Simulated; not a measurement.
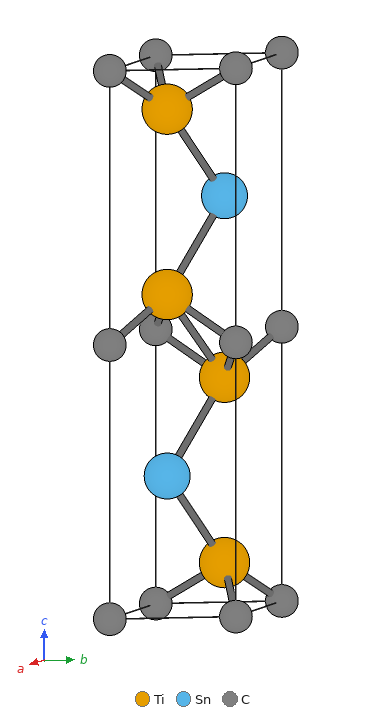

Crystal structure, ball-and-stick style, seen slightly off an axis. The parallelepiped is the conventional unit cell. Cell: a = 3.17 Å, b = 3.17 Å, c = 13.72 Å, α = 90.00°, β = 90.00°, γ = 120.00°.

Provenance: a structure listed in the Materials Project. Earlier steps of the study may have refined or changed the cell and positions. A calculation with the program used it as input.

Question: Notes on the structure:

Answer: Chemical formula Ti2SnC. The atoms follow space group P6_3/mmc (No. 194); the Bravais lattice is primitive hexagonal. Counting shared atoms by their share gives 4 Ti, 2 Sn, 2 C, or 8 atoms. Each Ti atom is coordinated by three Ti, three Sn and three C (about 2.9 Å to Ti, 3.0 Å to Sn, 2.1 Å to C). Sn is surrounded by six Ti at about 3.0 Å. C is linked to six Ti in a distorted octahedral arrangement at about 2.1 Å. Not all metal-metal contacts are counted. The bonds build a three-dimensional framework.

Theory: DFT r2SCAN, scalar-relativistic, plane waves, PAW. Numerical settings: plane waves to 500 eV, a 12×12×4 mesh of k-points, Gaussian smearing of 0.1 eV, no spin polarisation.

Question: What is the electronic character?

Answer: A metal: bands cross the Fermi level.

Question: How charged are the atoms, by the Bader scheme?

Answer: Ti +1.50 e; Sn -0.88 e; C -2.11 e.

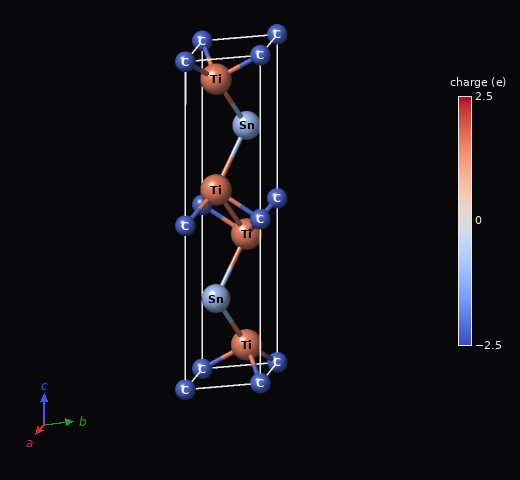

The atoms coloured by those charges. The run's cell of 8 atoms is drawn.

Question: Does this geometry sit at a stationary point of the energy?

Answer: Yes. All forces vanish to within 0.01 eV/Å. The pressure is 0.0 GPa, close to zero.

A run of the r2SCAN single point behind this (8 atoms in its input) took 1.9 min of wall time on 2 threads of Arm Neoverse V1, with a peak memory of 1.2 GiB. The command was `dft run input.yaml --threads 2 --pin off --max-ram 5120MiB --backend cpu --events-out ev --progress --plain --runs-dir out`. The host was shared, and the program was a development build.
